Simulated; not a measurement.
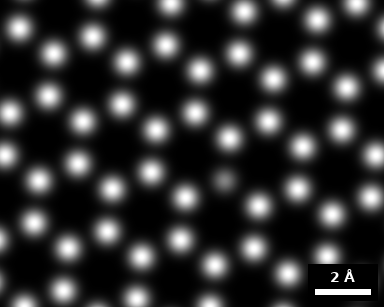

HAADF-like image of Ru (P6_3/mmc, No. 194) along [001]. Simulated incoherent Z contrast: every atom adds Z^1.7 spread by a probe of 0.74 Å full width; channelling and multiple scattering are left out.

The sample is 2 repeats (8.5 Å) thick. One point defect was put into the perfect crystal, without relaxing the atoms around it. Brightness is counted from the darkest point of the image. Host structure: coordinates from a relaxation with the program, DFT PBEsol, scalar-relativistic, plane waves, PAW.

Question: Where is the defect (in Å from the left and the top edge), and what does its contrast suggest?

Answer: At about 8 Å from the left and 7 Å from the top. The column is dimmer, which points to a vacancy or a lighter atom. The column holds 2 atoms (Ru) through the sample, and one Ru atom is missing, so its peak drops to about 50 % of that of its equals.

Timing: the PBEsol cell relaxation behind this (2 atoms in its input) took 26 s (wall time) on one thread (processor not recorded). The program was a development build.
